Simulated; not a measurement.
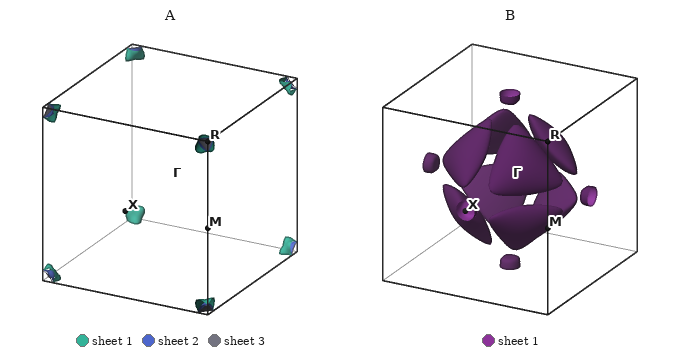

Constant-energy surfaces of TlI in space group Pm-3m near its two band edges (0.15 eV into the valence band, 0.10 eV into the conduction band), in unknown order.

Theory: DFT PBE, scalar-relativistic, plane waves, PAW; levels and slopes on a dense k mesh at the converged density. No spin polarisation. k mesh for the levels: 28×28×28. Unrelaxed database geometry.

Masses come from a second pass at points close to the extrema; at the energies drawn a band may no longer be parabolic.

Q: Which panel shows the holes and which the electrons?

A: B shows the valence band (holes), A the conduction band (electrons).

Q: Describe the extrema and the gap.

A: Valence band (extrema up to 0.15 eV from the edge): eight equivalent maxima on the Γ–R line, principal masses 0.24, 1.50 and 1.51 mₑ; three equivalent maxima at X, 0.08 eV below the edge, principal masses 0.33, 0.37 and 0.37 mₑ. Band 15 forms the valence edge.
Conduction band (extrema up to 0.10 eV from the edge): one minimum at R, three bands meeting there. Band 16 forms the conduction edge; band 17 meets it there and band 18 meets it there.
The gap is indirect, 1.61 eV at this level of theory, which underestimates gaps and can reorder valleys that lie close.

Where one band's surface lies inside another's, the outer one hides all or part of it.

Spin-orbit coupling, left out here, can change the gap, its kind, the place of the band edges and the masses, since the compound holds Tl and I.

Cost: the run behind this (2 atoms in its input) needed 30 s (wall time) on one thread of Intel Xeon Platinum 8488C (Sapphire Rapids), with a peak memory of 0.8 GiB. Command: `dft run input.yaml --threads 1 --pin off --max-ram 3072MiB --backend cpu --events-out ev --progress --plain --runs-dir out`. The host was shared, so the time is rough. The program was a development build.
